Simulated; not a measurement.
Geometry relaxation of BP (part 2 of 2)

BP (P1, 2 atoms in the cell); DFT PBE, scalar-relativistic, plane waves, PAW, no spin polarisation; cutoff 420 eV, 10×10×10 k-mesh, Gaussian smearing of 0.05 eV. The structure derives from an entry of the Crystallography Open Database. It belongs to a series of runs on one base structure; here: all atoms moved at random, sigma 0.05 A a component, cell strained at random, sigma 0.01; relaxed back.

Geometry of the input (Å; fractional positions):
```
0.0112  2.2871  2.3432
2.3022  0.0386  2.3159
2.3026  2.2601  0.0382
B  0.0337  -0.0209  -0.0234
P  0.7163  0.7709  0.7734
```

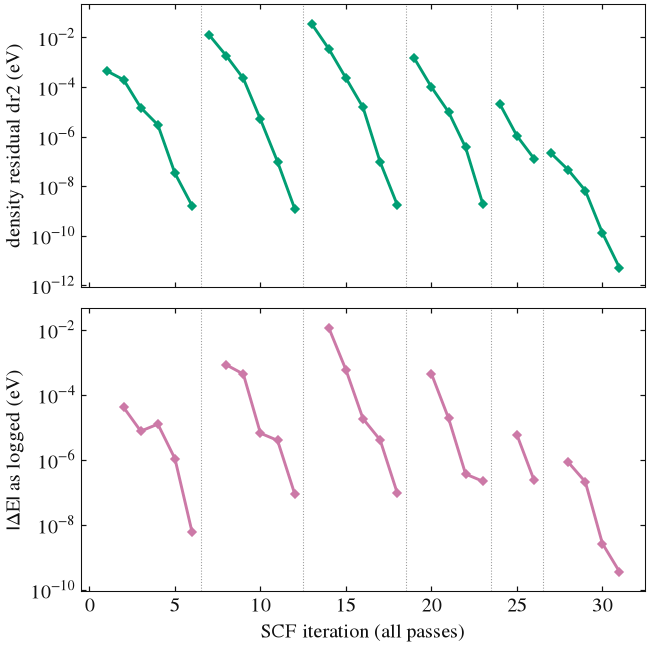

*Convergence of the self-consistent field: density residual dr2 and size of the energy change against the SCF iteration. The dotted lines part the SCF passes of the relaxation: geometry steps, rejected trials and re-solves on a re-selected basis.*

The 6 passes take 3 to 6 iterations each, 31 in all.

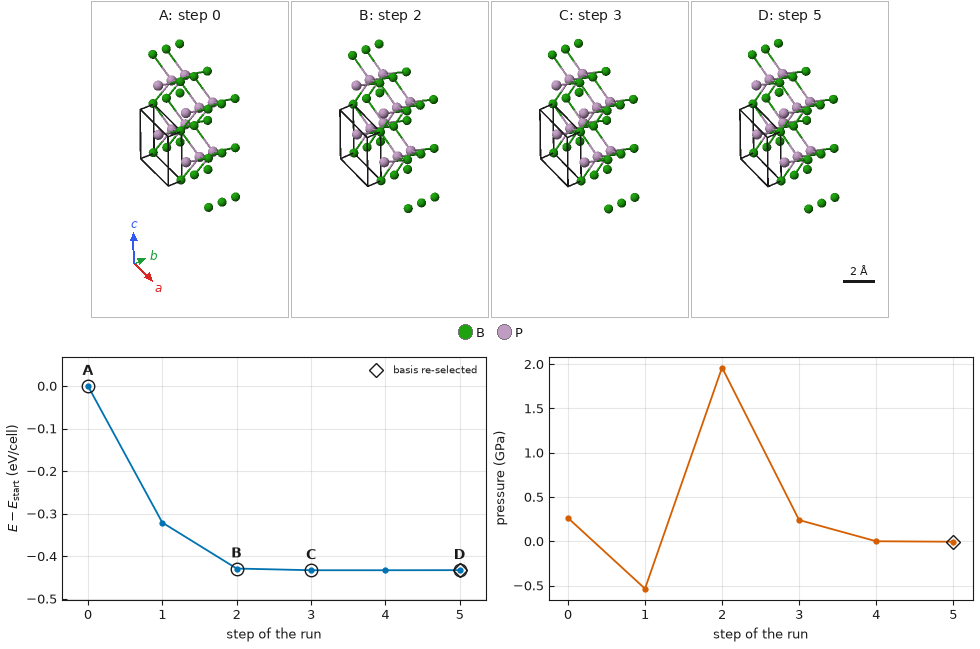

*Frames of the relaxation (ball-and-stick view of the reduced cell, repeated 2 × 3 × 2, seen slightly off an axis) above the curves, on which the letters mark them (the first geometry is step 0 here and step 1 in the log).*

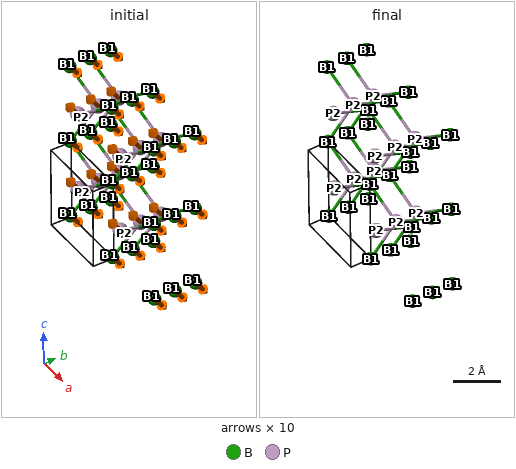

*Before (left) and after (right) the relaxation, at one scale (ball-and-stick view of the reduced cell, repeated 2 × 3 × 2, seen slightly off an axis). The orange arrows give the displacements (without the part carried along by the change of the cell), magnified 10 times.*

The largest moves relative to the cell, 0.11 Å, are those of B1 and P2. Largest moves by element: B 0.11 Å, P 0.11 Å. The drawn cell changes as follows: a 3.182 → 3.216 Å (+1.1 %), b 3.210 → 3.216 Å (+0.2 %), c 3.227 → 3.216 Å (−0.3 %), α 91.1° → 90.0°, β 118.7° → 120.0°, γ 118.9° → 120.0°; the volume changes by −1.7 %. Among the contacts that change: B1–P2 1.820 → 1.970 Å. Among the angles that change: P2–B1–P2 119.9° → 109.5°, B1–P2–B1 119.9° → 109.5°, P2–B1–P2 99.2° → 109.5°. The space group (tolerance 0.01 Å) goes from P1 (No. 1) to F-43m (No. 216). The energy falls by 0.433 eV per cell of the calculation in 4 geometry steps. Largest force component: 3.4 eV/Å at the start, 0.00018 eV/Å at the end. The pressure goes from 0.26 to 0.00 GPa. A last SCF at the same geometry on a re-selected plane-wave basis shifts the energy by +0.2 meV per cell of the calculation. (Atoms are counted from 1 in the order of the input.)

```
basis re-selected at this cell: Δ(F+E_penalty+E_count) = +2.168e-4 eV, ΔP = -0.005 GPa vs the last step (what re-selecting the basis moved, of the pressure what is left beyond the Pulay correction that the steps carried, after the strain that the cell walked since its last selection, with what the two solves' SCF thresholds leave and, on support functions, any second-order correction that the steps lacked; it is no measure of the basis error at this ecutwfc). This SCF's stress stands 2.81e-2 GPa from its target on what of the cell is left free (relax.cell.stress_tol is 1.00e-1 GPa) and its largest allowed force component is 1.83e-4 eV/Å (relax.f_tol is 1.00e-2 eV/Å): within both
SCF converged after 5 iterations
Free energy (F): -912.447004 eV
Harris-Foulkes:  -912.447004 eV  (|F-HF|=1.71e-12)
Internal energy: -912.447004 eV  (E = F + TS)
E sigma→0 (E₀):  -912.447004 eV
Fermi energy:    9.795749 eV
--- Per-component energies (eV) ---
  E_band       = 21.642401
  E_kinetic    = 121.353060
  E_local      = -68.398779  (includes V_loc(G=0)·N_el)
  E_nonlocal   = 44.981790
  E_hartree    = 17.139688
  E_xc         = -94.743272
  E_vxc        = -100.380582  (∫ρ·V_xc dr)
  E_paw        = -647.945386  (= ΣΔE_a)
  E_vpaw       = -10.192476  (= ΣTr[D̂ρ^β])
  E_aug_tail   = 0.000000  (compensation charges beyond the density's cutoff)
  E_ewald      = -284.834105
  E_smearing   = -0.000000  (= −TS)
  E_closure    = 0.000000  (closes the sum)
  Σ components = -912.447004   (vs F -912.447004, Δ=0.00e0)
--- Forces (eV/Å), atoms counted from 1 ---
  atom   1  B      0.00018295    -0.00005845     0.00000854
  atom   2  P     -0.00018282     0.00005846    -0.00000848
  max |Σ_I F_I| component: 1.30e-7 eV/Å
--- Stress (GPa, compression-positive) ---
       -0.015409      -0.004244      -0.003218
       -0.004244       0.017816      -0.020834
       -0.003218      -0.020834      -0.016549
  P = ⅓ Tr σ = -0.0047 GPa (-0.047 kbar)
--- Band table (eV; the first three rows and the last of 504) ---
  k-point 0: bands = ["-6.2251", "9.1695", "9.1697", "9.1712", "12.5628", "12.5642", "12.5648", "16.4367"]
  k-point 1: bands = ["-6.0461", "7.8755", "8.8770", "8.8780", "12.9671", "12.9685", "12.9902", "16.9654"]
  k-point 2: bands = ["-5.5159", "5.5451", "8.3214", "8.3225", "13.1721", "13.6816", "13.6827", "18.1579"]
  k-point 503: bands = ["-2.9289", "0.1876", "7.4217", "7.4235", "12.9067", "13.8745", "13.8761", "19.2688"]
--- Relaxed structure (5 steps of the walk, 5 accepted, 1 SCFs on fresh bases) ---
  F+E_penalty+E_count = -912.44700390 eV   max|allowed force component| = 1.829e-4 eV/Å   (the final SCF, on the basis selected at the relaxed cell)
  cell:  # Å, volume = 23.5254 Å³
    - [4.53264059594085e-5, 2.274175310073774, 2.2744697566512286]
    - [2.274347275460538, 0.00015689516407117743, 2.274356893605952]
    - [2.2743546865535165, 2.274070768399735, 0.0001505163515421945]
  atoms:
    - { symbol: B, position: [4.474834897547715e-6, -6.479414954995307e-6, -5.1560310752224635e-6] }
    - { symbol: P, position: [0.7499955251651026, 0.7500064794149545, 0.7500051560310751] }
```

Trajectory as extended XYZ (Å, eV, eV/Å), 6 frames, from step=1 to step=6
```
2
Lattice="0.0112 2.2871 2.3432 2.3022 0.0386 2.3159 2.3026 2.2601 0.0382" Properties=species:S:1:pos:R:3:forces:R:3 step=1 energy=-912.01441 pressure_GPa=0.26
B    -0.1017    0.0232    0.0295    3.4006  -1.4969  -1.5986
P     3.5638    3.4161    3.4934   -3.4006   1.4969   1.5986
2
Lattice="0.0438 2.2416 2.2394 2.2839 -0.0331 2.3146 2.2877 2.3225 -0.0362" Properties=species:S:1:pos:R:3:forces:R:3 step=2 energy=-912.33526 pressure_GPa=-0.53
B    -0.0247    0.0096    0.0117    1.3261  -0.7016  -0.7656
P     3.4862    3.3886    3.3767   -1.3261   0.7016   0.7656
2
Lattice="-0.0098 2.2752 2.2700 2.2652 0.0035 2.2571 2.2637 2.2603 0.0049" Properties=species:S:1:pos:R:3:forces:R:3 step=3 energy=-912.44321 pressure_GPa=1.96
B     0.0034    0.0022    0.0021   -0.1913  -0.0588  -0.0408
P     3.3859    3.4020    3.3970    0.1913   0.0588   0.0408
2
Lattice="-0.0002 2.2733 2.2732 2.2733 0.0002 2.2729 2.2733 2.2729 0.0002" Properties=species:S:1:pos:R:3:forces:R:3 step=4 energy=-912.44722 pressure_GPa=0.24
B     0.0000    0.0001    0.0000   -0.0022  -0.0016  -0.0012
P     3.4099    3.4098    3.4097    0.0022   0.0016   0.0012
2
Lattice="0.0000 2.2742 2.2745 2.2743 0.0002 2.2744 2.2744 2.2741 0.0002" Properties=species:S:1:pos:R:3:forces:R:3 step=5 energy=-912.44722 pressure_GPa=0.00
B     0.0000    0.0000    0.0000   -0.0001  -0.0001   0.0000
P     3.4116    3.4113    3.4117    0.0001   0.0001   0.0000
2
Lattice="0.0000 2.2742 2.2745 2.2743 0.0002 2.2744 2.2744 2.2741 0.0002" Properties=species:S:1:pos:R:3:forces:R:3 step=6 energy=-912.44700 pressure_GPa=-0.00
B     0.0000    0.0000    0.0000    0.0002  -0.0001   0.0000
P     3.4116    3.4113    3.4117   -0.0002   0.0001   0.0000
```

Results in brief

```json
{"quantity": "outcome", "value": "converged"}
{"quantity": "space group (tolerance 0.01 Å)", "value": "P1 (1) → F-43m (216)"}
{"quantity": "electrons treated", "value": "8"}
{"quantity": "free energy", "value": "−912.4470 eV"}
{"quantity": "Fermi energy", "value": "9.796 eV"}
{"quantity": "gap on the k-point mesh", "value": "1.25 eV"}
{"quantity": "pressure", "value": "0.00 GPa"}
{"quantity": "final volume", "value": "23.53 Å³"}
{"quantity": "largest force (length of the vector) at the end", "value": "under 0.001 eV/Å"}
{"quantity": "final cell", "value": "a = 3.216 Å, b = 3.216 Å, c = 3.216 Å, α = 59.99°, β = 60.00°, γ = 59.99°"}
{"quantity": "wall time", "value": "42 s"}
{"quantity": "peak memory", "value": "0.53 GiB"}
```

Hardware: one thread of AMD EPYC 9R14 (Zen 4). The host was shared with other jobs. The program was a development build.
